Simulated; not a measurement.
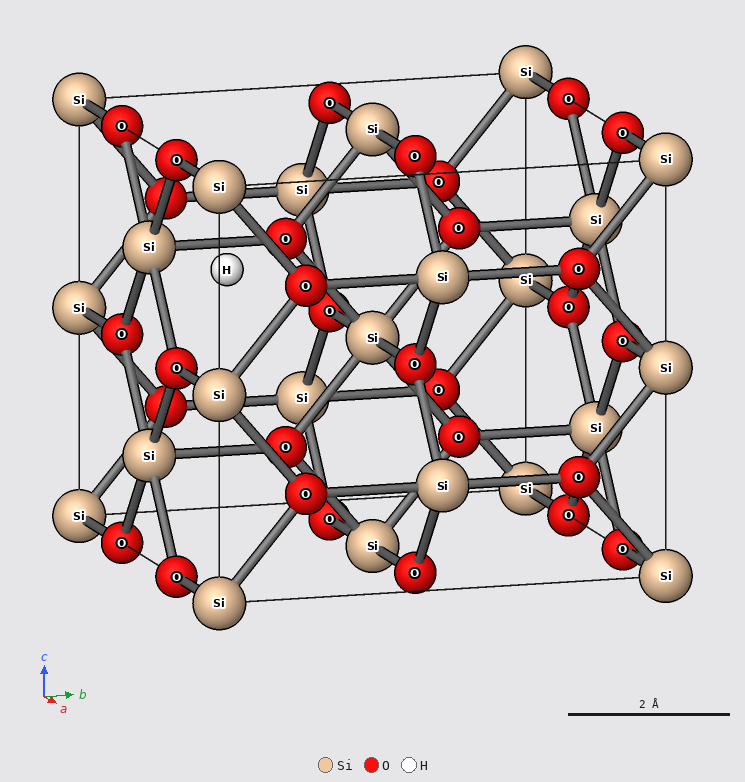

**Figure 1.** The starting structure (ball-and-stick view of the cell of the calculation, seen slightly off an axis). An atom can appear more than once, as a periodic image.

# Si8HO16 (charge +1): geometry relaxation (part 1 of 2)

The run: geometry relaxation of Si8HO16 (defect cell, 25 atoms in the cell, total charge +1). Method and program: DFT PBE, scalar-relativistic, plane waves, PAW, PAW set soft_1, no spin polarisation.

The structure derives from an entry of the Crystallography Open Database. It belongs to a series of runs on one base structure; here: end point B relaxed.

Input
```yaml
crystal:
  lattice:
    - [-4.1246, -4.1246, 0.0]
    - [4.1246, -4.1246, 0.0]
    - [0.0, 0.0, 5.2948]
  atoms:
    - { symbol: Si, position: [0.5, 0.5, 0.0] }
    - { symbol: Si, position: [0.0, 0.5, 0.25] }
    - { symbol: O, position: [0.1943, 0.5, 0.0] }
    - { symbol: O, position: [0.0, 0.1943, 0.25] }
    - { symbol: O, position: [0.8057, 0.5, 0.0] }
    - { symbol: O, position: [0.0, 0.8057, 0.25] }
    - { symbol: Si, position: [0.5, 0.5, 0.5] }
    - { symbol: Si, position: [0.0, 0.5, 0.75] }
    - { symbol: O, position: [0.1943, 0.5, 0.5] }
    - { symbol: O, position: [0.0, 0.1943, 0.75] }
    - { symbol: O, position: [0.8057, 0.5, 0.5] }
    - { symbol: O, position: [0.0, 0.8057, 0.75] }
    - { symbol: Si, position: [0.0, 0.0, 0.0] }
    - { symbol: Si, position: [0.5, 0.0, 0.25] }
    - { symbol: O, position: [0.6943, 0.0, 0.0] }
    - { symbol: O, position: [0.5, 0.6943, 0.25] }
    - { symbol: O, position: [0.3057, 0.0, 0.0] }
    - { symbol: O, position: [0.5, 0.3057, 0.25] }
    - { symbol: Si, position: [0.0, 0.0, 0.5] }
    - { symbol: Si, position: [0.5, 0.0, 0.75] }
    - { symbol: O, position: [0.6943, 0.0, 0.5] }
    - { symbol: O, position: [0.5, 0.6943, 0.75] }
    - { symbol: O, position: [0.3057, 0.0, 0.5] }
    - { symbol: O, position: [0.5, 0.3057, 0.75] }
    - { symbol: H, position: [0.24899463, 0.2530211, 0.62725468] }
total_charge: 1
basis:
  ecutwfc: 420.0
kpoints:
  mp_grid: { grid: [2, 2, 2] }
hamiltonian:
  xc: pbe
  pseudopotentials: { kind: paw, paw: { folder: soft_1 } }
scf:
  occupations: { method: gaussian, width: 0.05 }
  lower_state_search: "off"
relax:
  f_tol: 0.03
  max_steps: 60
  adjacent_minimum: "off"
output:
  write_density: true
  write_potential: true
  elf: true
  volumetric_format: npy
```

Hardware: 1 thread of Arm Neoverse V2, 24 GiB of memory available, shared host.

Launched with:
```bash
dft run input.yaml --threads 1 --pin off --max-ram 3072MiB --backend cpu --events-out ev --progress --plain --runs-dir out
```

What the program printed
```
Engine: dft, aarch64-unknown-linux-gnu
Pseudopotentials: kind: paw
Pseudopotential: Si, paw, valence charge 4, recommended cutoff 420 eV (normal), [file]
Pseudopotential: O, paw, valence charge 6, recommended cutoff 420 eV (normal), [file]
Pseudopotential: H, paw, valence charge 1, recommended cutoff 420 eV (normal), [file]
Functional definition: PBE
  parameter kappa = 0.804
  parameter beta = 0.06672455060314922
  exchange = pbe_x(kappa = kappa, mu = beta*pi^2/3)
  correlation = pbe_c(beta = beta)
Crystal: 25 atoms, lattice volume = 180.154 Å³
Basis set: ecut = 420 eV, 3517 PW (Γ), exchange–correlation on 80×80×72 points (8 copies of the dense FFT grid, shifted against one another)
Bands: 89, of which v1, the nominal top of the filled ones, is band 64 counted from 1 (63 counted from 0)
Symmetry: 1 space group operations
Space group: P1 (ITA 1), of the structure as read, at distance tolerance 5.6e-5 Å
k-points: 8
Non-local potential: Si, projectors of the file, l = 0: 2, l = 1: 2, l = 2: 1
Non-local potential: O, projectors of the file, l = 0: 2, l = 1: 2, l = 2: 1
Non-local potential: H, projectors of the file, l = 0: 2, l = 1: 1
PAW form: soft (Blöchl's): semilocal exchange-correlation on the pseudo side does not see the compensation charge
PAW one-centre angular grid: Si, 110 points (default); XC on 64 Gauss nodes
PAW one-centre angular grid: O, 110 points (default); XC on 64 Gauss nodes
PAW one-centre angular grid: H, 110 points (default); XC on 64 Gauss nodes
Initial density: superposition of atomic densities (chi_scale 0.1, normalization cell), built separately for each of the 2 bonded fragments (scf.initial_density.interfragment_charge_transfer: auto; true builds it for the cell as a whole; a typed value also counts as a typed key of the start: scf.initial_density.chi_scale says what that changes, if anything)
Initial wavefunctions: pseudopotential atomic-orbital guess
Functional: x = pbe(κ = 0.804, μ = 0.2195149727645171), c = pbe(β = 0.06672455060314922)
SCF iter   1: F=—  HF=-14225.378916 eV  |F-HF|=—  |Δ(HF+E_count)|=         —  Δρ=1.72e-1  dr2=4.29e1  ethr=3.10e-3  ⟨swp⟩=6.4  Hψ=3307  notcnv=0  defer=95
preconditioner: auto → Resta (q_TF=auto, 2.577 Å⁻¹)  ε∞=3.4  [insulator: Δε(μ)=6.593 eV  Ē_g=20.226 eV  σ=0.050 eV  W_gap=1.00  n_scr=48 (ndim 8)  ℏωp=31.3 eV  f_vac=0.000  D(μ)=0.00/eV (n_scr^D=0)  ε∞_Penn≈3.4]
SCF iter   2: F=—  HF=-14213.127932 eV  |F-HF|=—  |Δ(HF+E_count)|=    1.23e1  Δρ=5.01e-2  dr2=2.23e0  ethr=3.10e-3  ⟨swp⟩=4.2  Hψ=1684  notcnv=0  defer=150
SCF iter   3: F=—  HF=-14213.013270 eV  |F-HF|=—  |Δ(HF+E_count)|=   1.15e-1  Δρ=2.54e-2  dr2=4.90e-1  ethr=1.74e-3  ⟨swp⟩=2.0  Hψ=872  notcnv=0  defer=152
SCF iter   4: F=—  HF=-14213.076032 eV  |F-HF|=—  |Δ(HF+E_count)|=   6.28e-2  Δρ=1.70e-3  dr2=3.34e-3  ethr=3.82e-4  ⟨swp⟩=4.0  Hψ=1158  notcnv=0  defer=152
SCF iter   5: F=—  HF=-14213.079003 eV  |F-HF|=—  |Δ(HF+E_count)|=   2.97e-3  Δρ=5.93e-4  dr2=4.42e-4  ethr=2.61e-6  ⟨swp⟩=2.0  Hψ=1198  notcnv=0  defer=152
SCF iter   6: F=—  HF=-14213.078988 eV  |F-HF|=—  |Δ(HF+E_count)|=   1.52e-5  Δρ=2.55e-4  dr2=8.53e-5  ethr=3.46e-7  ⟨swp⟩=2.0  Hψ=1067  notcnv=0  defer=152
SCF iter   7: F=-14213.078980 eV  HF=-14213.078980 eV  |F-HF|=5.64e-7  |Δ(HF+E_count)|=   7.82e-6  Δρ=4.65e-5  dr2=3.36e-6  ethr=1.76e-8  ⟨swp⟩=11.2  Hψ=6090  notcnv=0
SCF 1 converged in 7 iterations: F = -14213.078980 eV  dr2 = 3.36e-6
  greatest PAW one-centre occupation: 0.865 electrons in one spin orbital (limit 2), on the O atom at site 8 (counted from 0), in its partial waves of l = 0
relax step   1: F+E_penalty+E_count = -14213.07898048 eV  Δ(F+E_penalty+E_count) = +0.000e0 eV  max|allowed force component| = 2.545e0 eV/Å  Δτ_max = 0.0000 Å  (7 SCF iters, dr2 threshold 2.25e-5 eV, accepted)
Initial density: handed on by an earlier stage of this run
Initial wavefunctions: those handed on with the density
iter 1 solved again at ethr=3.91e-5 eV; its pass at ethr=3.10e-3 eV (dr2=5.00e-2 eV) is discarded
SCF iter   1: F=—  HF=-14213.525122 eV  |F-HF|=—  |Δ(HF+E_count)|=         —  Δρ=5.39e-3  dr2=5.15e-2  ethr=3.91e-5  ⟨swp⟩=2.0  Hψ=2447  notcnv=0  defer=152
preconditioner: auto → Resta (q_TF=auto, 2.577 Å⁻¹)  ε∞=3.6  [insulator: Δε(μ)=4.704 eV  Ē_g=19.232 eV  σ=0.050 eV  W_gap=1.00  n_scr=48 (ndim 8)  ℏωp=31.3 eV  f_vac=0.000  D(μ)=0.00/eV (n_scr^D=0)  ε∞_Penn≈3.6]
SCF iter   2: F=—  HF=-14213.509918 eV  |F-HF|=—  |Δ(HF+E_count)|=   1.52e-2  Δρ=2.60e-3  dr2=1.18e-2  ethr=3.91e-5  ⟨swp⟩=2.1  Hψ=884  notcnv=0  defer=152
SCF iter   3: F=—  HF=-14213.506239 eV  |F-HF|=—  |Δ(HF+E_count)|=   3.68e-3  Δρ=5.20e-4  dr2=4.74e-4  ethr=9.19e-6  ⟨swp⟩=2.0  Hψ=934  notcnv=0  defer=152
SCF iter   4: F=—  HF=-14213.506165 eV  |F-HF|=—  |Δ(HF+E_count)|=   7.37e-5  Δρ=2.65e-4  dr2=7.42e-5  ethr=7.81e-8  ⟨swp⟩=10.0  Hψ=5913  notcnv=0
SCF iter   5: F=-14213.506154 eV  HF=-14213.506154 eV  |F-HF|=1.71e-7  |Δ(HF+E_count)|=   1.05e-5  Δρ=3.81e-5  dr2=2.25e-6  ethr=5.80e-8  ⟨swp⟩=10.9  Hψ=5991  notcnv=0
SCF 2 converged in 5 iterations: F = -14213.506154 eV  dr2 = 2.25e-6
  greatest PAW one-centre occupation: 0.864 electrons in one spin orbital (limit 2), on the O atom at site 8 (counted from 0), in its partial waves of l = 0
relax step   2: F+E_penalty+E_count = -14213.50615448 eV  Δ(F+E_penalty+E_count) = -4.272e-1 eV  max|allowed force component| = 1.610e0 eV/Å  Δτ_max = 0.0356 Å  (5 SCF iters, dr2 threshold 1.00e-4 eV, accepted)
SCF iter   1: F=—  HF=-14213.807210 eV  |F-HF|=—  |Δ(HF+E_count)|=         —  Δρ=8.62e-3  dr2=1.31e-1  ethr=1.03e-3  ⟨swp⟩=5.5  Hψ=1777  notcnv=0  defer=146
preconditioner: auto → Resta (q_TF=auto, 2.577 Å⁻¹)  ε∞=3.6  [insulator: Δε(μ)=5.851 eV  Ē_g=19.237 eV  σ=0.050 eV  W_gap=1.00  n_scr=48 (ndim 8)  ℏωp=31.3 eV  f_vac=0.000  D(μ)=0.00/eV (n_scr^D=0)  ε∞_Penn≈3.6]
SCF iter   2: F=—  HF=-14213.768252 eV  |F-HF|=—  |Δ(HF+E_count)|=   3.90e-2  Δρ=4.26e-3  dr2=2.99e-2  ethr=1.02e-4  ⟨swp⟩=2.4  Hψ=1067  notcnv=0  defer=146
SCF iter   3: F=—  HF=-14213.757710 eV  |F-HF|=—  |Δ(HF+E_count)|=   1.05e-2  Δρ=9.21e-4  dr2=1.37e-3  ethr=2.34e-5  ⟨swp⟩=2.0  Hψ=990  notcnv=0  defer=146
SCF iter   4: F=—  HF=-14213.757469 eV  |F-HF|=—  |Δ(HF+E_count)|=   2.42e-4  Δρ=4.14e-4  dr2=1.92e-4  ethr=1.07e-6  ⟨swp⟩=2.0  Hψ=1054  notcnv=0  defer=146
SCF iter   5: F=-14213.757446 eV  HF=-14213.757449 eV  |F-HF|=2.43e-6  |Δ(HF+E_count)|=   1.98e-5  Δρ=8.53e-5  dr2=1.10e-5  ethr=7.81e-8  ⟨swp⟩=9.6  Hψ=5574  notcnv=0
SCF 3 converged in 5 iterations: F = -14213.757446 eV  dr2 = 1.10e-5
  greatest PAW one-centre occupation: 0.862 electrons in one spin orbital (limit 2), on the O atom at site 23 (counted from 0), in its partial waves of l = 0
relax step   3: F+E_penalty+E_count = -14213.75744633 eV  Δ(F+E_penalty+E_count) = -2.513e-1 eV  max|allowed force component| = 2.779e-1 eV/Å  Δτ_max = 0.0583 Å  (5 SCF iters, dr2 threshold 1.00e-4 eV, accepted)
SCF iter   1: F=—  HF=-14213.770924 eV  |F-HF|=—  |Δ(HF+E_count)|=         —  Δρ=1.81e-3  dr2=5.14e-3  ethr=4.68e-5  ⟨swp⟩=4.5  Hψ=1594  notcnv=0  defer=146
[...]
preconditioner: auto → Resta (q_TF=auto, 2.577 Å⁻¹)  ε∞=3.6  [insulator: Δε(μ)=5.974 eV  Ē_g=19.232 eV  σ=0.050 eV  W_gap=1.00  n_scr=48 (ndim 8)  ℏωp=31.3 eV  f_vac=0.000  D(μ)=0.00/eV (n_scr^D=0)  ε∞_Penn≈3.6]
relax step   4: F+E_penalty+E_count = -14213.76835510 eV  Δ(F+E_penalty+E_count) = -1.091e-2 eV  max|allowed force component| = 1.739e-1 eV/Å  Δτ_max = 0.0216 Å  (5 SCF iters, dr2 threshold 4.83e-6 eV, accepted)
preconditioner: auto → Resta (q_TF=auto, 2.577 Å⁻¹)  ε∞=3.6  [insulator: Δε(μ)=5.986 eV  Ē_g=19.235 eV  σ=0.050 eV  W_gap=1.00  n_scr=48 (ndim 8)  ℏωp=31.3 eV  f_vac=0.000  D(μ)=0.00/eV (n_scr^D=0)  ε∞_Penn≈3.6]
  greatest PAW one-centre occupation: 0.863 electrons in one spin orbital (limit 2), on the O atom at site 23 (counted from 0), in its partial waves of l = 0
relax step   5: F+E_penalty+E_count = -14213.81595945 eV  Δ(F+E_penalty+E_count) = -4.760e-2 eV  max|allowed force component| = 4.994e-1 eV/Å  Δτ_max = 0.0911 Å  (6 SCF iters, dr2 threshold 1.89e-6 eV, accepted)
preconditioner: auto → Resta (q_TF=auto, 2.577 Å⁻¹)  ε∞=3.6  [insulator: Δε(μ)=6.144 eV  Ē_g=19.240 eV  σ=0.050 eV  W_gap=1.00  n_scr=48 (ndim 8)  ℏωp=31.3 eV  f_vac=0.000  D(μ)=0.00/eV (n_scr^D=0)  ε∞_Penn≈3.6]
relax step   6: F+E_penalty+E_count = -14214.02575782 eV  Δ(F+E_penalty+E_count) = -2.098e-1 eV  max|allowed force component| = 1.092e0 eV/Å  Δτ_max = 0.2000 Å  (6 SCF iters, dr2 threshold 9.77e-5 eV, accepted)
preconditioner: auto → Resta (q_TF=auto, 2.577 Å⁻¹)  ε∞=3.6  [insulator: Δε(μ)=6.269 eV  Ē_g=19.272 eV  σ=0.050 eV  W_gap=1.00  n_scr=48 (ndim 8)  ℏωp=31.3 eV  f_vac=0.000  D(μ)=0.00/eV (n_scr^D=0)  ε∞_Penn≈3.6]
relax step   7: F+E_penalty+E_count = -14214.37169175 eV  Δ(F+E_penalty+E_count) = -3.459e-1 eV  max|allowed force component| = 1.048e0 eV/Å  Δτ_max = 0.2000 Å  (6 SCF iters, dr2 threshold 1.00e-4 eV, accepted)
preconditioner: auto → Resta (q_TF=auto, 2.577 Å⁻¹)  ε∞=3.6  [insulator: Δε(μ)=6.308 eV  Ē_g=19.340 eV  σ=0.050 eV  W_gap=1.00  n_scr=48 (ndim 8)  ℏωp=31.3 eV  f_vac=0.000  D(μ)=0.00/eV (n_scr^D=0)  ε∞_Penn≈3.6]
  greatest PAW one-centre occupation: 0.865 electrons in one spin orbital (limit 2), on the O atom at site 23 (counted from 0), in its partial waves of l = 0
relax step   8: F+E_penalty+E_count = -14214.49291266 eV  Δ(F+E_penalty+E_count) = -1.212e-1 eV  max|allowed force component| = 1.565e0 eV/Å  Δτ_max = 0.1958 Å  (6 SCF iters, dr2 threshold 1.00e-4 eV, accepted)
preconditioner: auto → Resta (q_TF=auto, 2.577 Å⁻¹)  ε∞=3.6  [insulator: Δε(μ)=6.229 eV  Ē_g=19.349 eV  σ=0.050 eV  W_gap=1.00  n_scr=48 (ndim 8)  ℏωp=31.3 eV  f_vac=0.000  D(μ)=0.00/eV (n_scr^D=0)  ε∞_Penn≈3.6]
  greatest PAW one-centre occupation: 0.867 electrons in one spin orbital (limit 2), on the O atom at site 23 (counted from 0), in its partial waves of l = 0
relax step   9: F+E_penalty+E_count = -14214.63763678 eV  Δ(F+E_penalty+E_count) = -1.447e-1 eV  max|allowed force component| = 2.815e-1 eV/Å  Δτ_max = 0.1500 Å  (6 SCF iters, dr2 threshold 1.00e-4 eV, accepted)
preconditioner: auto → Resta (q_TF=auto, 2.577 Å⁻¹)  ε∞=3.6  [insulator: Δε(μ)=6.244 eV  Ē_g=19.337 eV  σ=0.050 eV  W_gap=1.00  n_scr=48 (ndim 8)  ℏωp=31.3 eV  f_vac=0.000  D(μ)=0.00/eV (n_scr^D=0)  ε∞_Penn≈3.6]
  greatest PAW one-centre occupation: 0.866 electrons in one spin orbital (limit 2), on the O atom at site 23 (counted from 0), in its partial waves of l = 0
relax step  10: F+E_penalty+E_count = -14214.64609638 eV  Δ(F+E_penalty+E_count) = -8.460e-3 eV  max|allowed force component| = 5.709e-2 eV/Å  Δτ_max = 0.0140 Å  (4 SCF iters, dr2 threshold 4.95e-6 eV, accepted)
preconditioner: auto → Resta (q_TF=auto, 2.577 Å⁻¹)  ε∞=3.6  [insulator: Δε(μ)=6.246 eV  Ē_g=19.338 eV  σ=0.050 eV  W_gap=1.00  n_scr=48 (ndim 8)  ℏωp=31.3 eV  f_vac=0.000  D(μ)=0.00/eV (n_scr^D=0)  ε∞_Penn≈3.6]
relax step  11: F+E_penalty+E_count = -14214.64638068 eV  Δ(F+E_penalty+E_count) = -2.843e-4 eV  max|allowed force component| = 9.543e-3 eV/Å  Δτ_max = 0.0027 Å  (5 SCF iters, accepted)
```

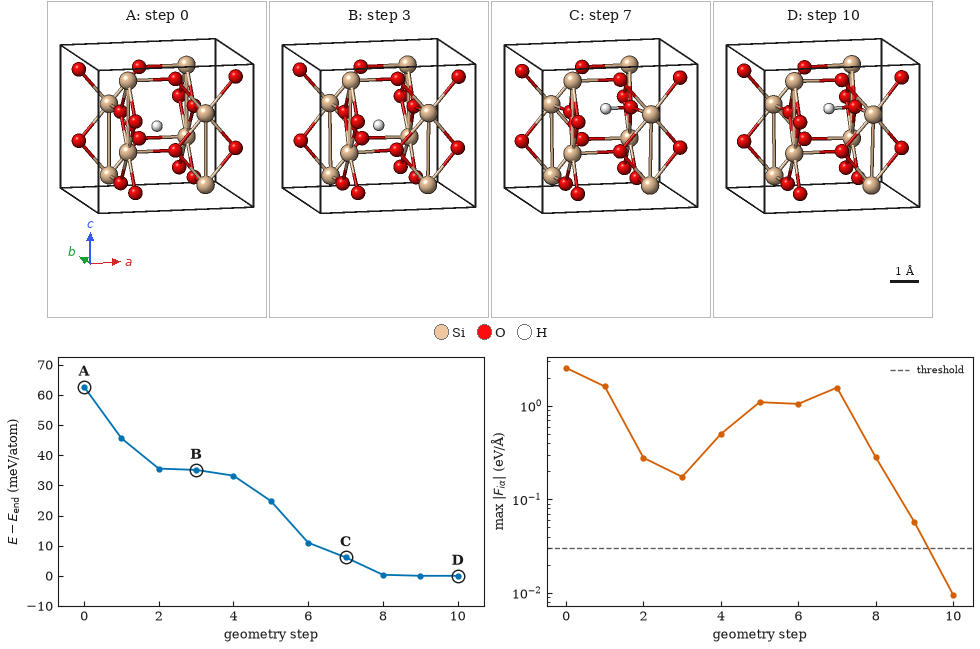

**Figure 2.** Frames of the relaxation (ball-and-stick view of the cell of the calculation (origin shifted), seen slightly off an axis) above the curves, on which the letters mark them (the first geometry is step 0 here and step 1 in the log).

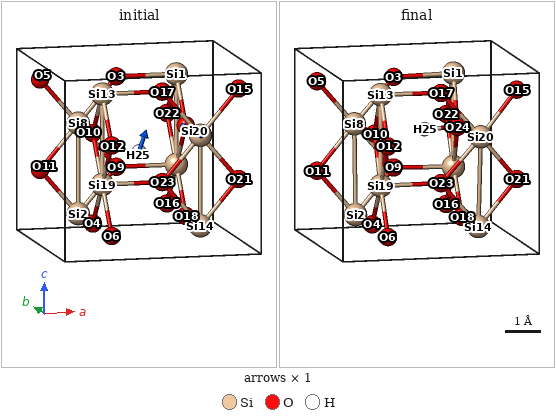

**Figure 3.** Before (left) and after (right) the relaxation, at one scale (ball-and-stick view of the cell of the calculation (origin shifted), seen slightly off an axis). The blue arrows give the displacements, at true length. H25 moves most: 0.68 Å. Largest moves by element: H 0.68 Å, O 0.21 Å, Si 0.13 Å. The lattice vectors keep their values. Distances before and after: O24–H25 1.631 → 1.028 Å, Si1–O24 1.743 → 1.842 Å, Si20–O24 1.783 → 1.875 Å, Si1–Si7 2.647 → 2.737 Å. New near contacts form: O24–H25 (1.63 → 1.03 Å). Among the angles that change: Si1–O22–Si7 98.9° → 104.8°, Si1–O18–Si7 98.9° → 95.3°, Si1–O22–Si20 130.6° → 127.5°. After 10 geometry steps the energy has fallen by 62.7 meV per atom. Largest force component: 2.5 eV/Å at the start, 0.0095 eV/Å at the end. (Atoms are counted from 1 in the order of the input.)

```
NSCF: frozen V_eff on 8 k-points
the band table was solved once a step of the walk had ended and its energy, with any forces and stress, was formed, with the checks that follow a solve (4189 applications of the Hamiltonian). They found nothing against the state; the energy, forces and stress were not computed again (output.eigenvalues in the input reference)
Free energy (F): -14214.646381 eV
Harris-Foulkes:  -14214.646381 eV  (|F-HF|=8.53e-10)
Internal energy: -14214.646381 eV  (E = F + TS)
E sigma→0 (E₀):  -14214.646381 eV
Fermi energy:    14.169900 eV
--- Per-component energies (eV) ---
  E_band       = 314.157721
  E_kinetic    = 3173.693826
  E_local      = -4702.304121  (includes V_loc(G=0)·N_el)
  E_nonlocal   = 1002.776830
  E_hartree    = 1730.722043
  E_xc         = -1627.459742
  E_vxc        = -1887.960990  (∫ρ·V_xc dr)
  E_paw        = -6717.026755  (= ΣΔE_a)
  E_vpaw       = -733.503466  (= ΣTr[D̂ρ^β])
  E_aug_tail   = 0.012066  (compensation charges beyond the density's cutoff)
  E_ewald      = -7075.060527
  E_smearing   = -0.000000  (= −TS)
  E_closure    = 0.000000  (closes the sum)
  E_deformation_potential = 20.098443  (in the stress; not in F)
  Σ components = -14214.646381   (vs F -14214.646381, Δ=0.00e0)
--- Forces (eV/Å), atoms counted from 1 ---
[...]
  atom   1  Si     0.00560259    -0.00527246     0.00287570
  atom   2  Si     0.00002895    -0.00954185    -0.00176565
  atom   3  O      0.00085163     0.00338713    -0.00001683
  atom   4  O      0.00079333     0.00145637     0.00015091
  atom   5  O     -0.00350116     0.00166704     0.00006797
  atom   6  O      0.00578054    -0.00073428     0.00004299
  atom   7  Si     0.00535332    -0.00560808    -0.00027296
  atom   8  Si     0.00138238    -0.00053170    -0.00082910
  atom   9  O      0.00059711     0.00336579    -0.00017910
  atom  10  O     -0.00022661    -0.00203853     0.00013357
  atom  11  O     -0.00407687     0.00111987    -0.00050240
  atom  12  O      0.00331027    -0.00144256     0.00061984
  atom  13  Si    -0.00469363     0.00435968     0.00245187
  atom  14  Si     0.00021042     0.00108733    -0.00041236
  atom  15  O      0.00064178    -0.00254774     0.00091709
  atom  16  O      0.00051230     0.00027363     0.00043609
  atom  17  O     -0.00044658    -0.00009614     0.00137241
  atom  18  O     -0.00001576     0.00154409    -0.00019370
  atom  19  Si    -0.00256588     0.00232007     0.00019638
  atom  20  Si    -0.00218182     0.00506109    -0.00115168
  atom  21  O      0.00084538    -0.00223573    -0.00135614
  atom  22  O     -0.00123964    -0.00020801     0.00018102
  atom  23  O     -0.00119294     0.00059202    -0.00236869
  atom  24  O     -0.00501813    -0.00022435     0.00028408
  atom  25  H     -0.00076149     0.00426498    -0.00067937
  max |Σ_I F_I| component: 1.77e-5 eV/Å
--- Band table (eV; the first three rows and the last of 8) ---
```

Run time: the PBE relaxation behind this (25 atoms in its input) took 85 s (wall time) on one thread of Arm Neoverse V2. The machine was shared, so the time is rough. The program was a development build.
